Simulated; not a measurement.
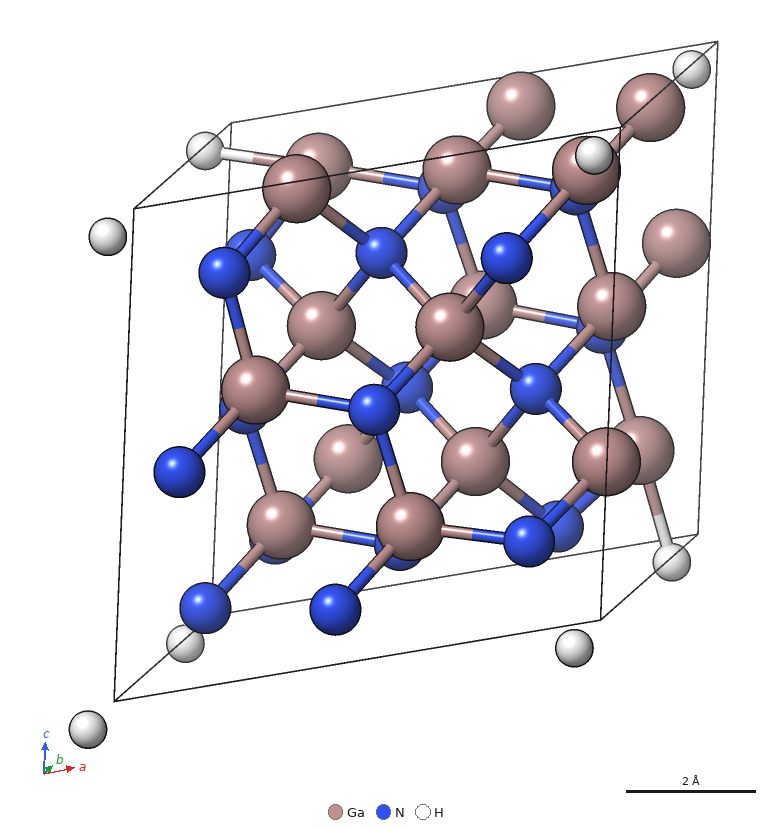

Structure drawing (ball-and-stick), viewed slightly off an axis. The simulation cell is drawn as a box.

It has the composition Ga18HN18. The symmetry is that of R3m (No. 160), on a rhombohedral (trigonal R) lattice. In the cell are 18 Ga, 1 H, 18 N, which makes 1 formula unit. N bonds to four Ga in a distorted tetrahedral arrangement at about 1.9 to 2.1 Å. Each H atom is coordinated by three Ga in a trigonal pyramidal arrangement at about 1.8 Å. Counting contacts within bonding distance, the coordination numbers are Ga 4 to 5 (mean 4.2). The bonds build a three-dimensional framework.

The structure was taken from a structure listed in the Materials Project, repeated into a supercell with a point defect put in. The atoms were relaxed in a fixed cell with DFT PBE, scalar-relativistic, plane waves, PAW.

The PBE relaxation behind this (37 atoms in its input) took 66 s of wall time on 4 threads of Intel Xeon Platinum 8124M (Skylake/Cascade Lake), with a peak memory of 1.9 GiB. The host was shared, so the time is rough. The program was a development build.
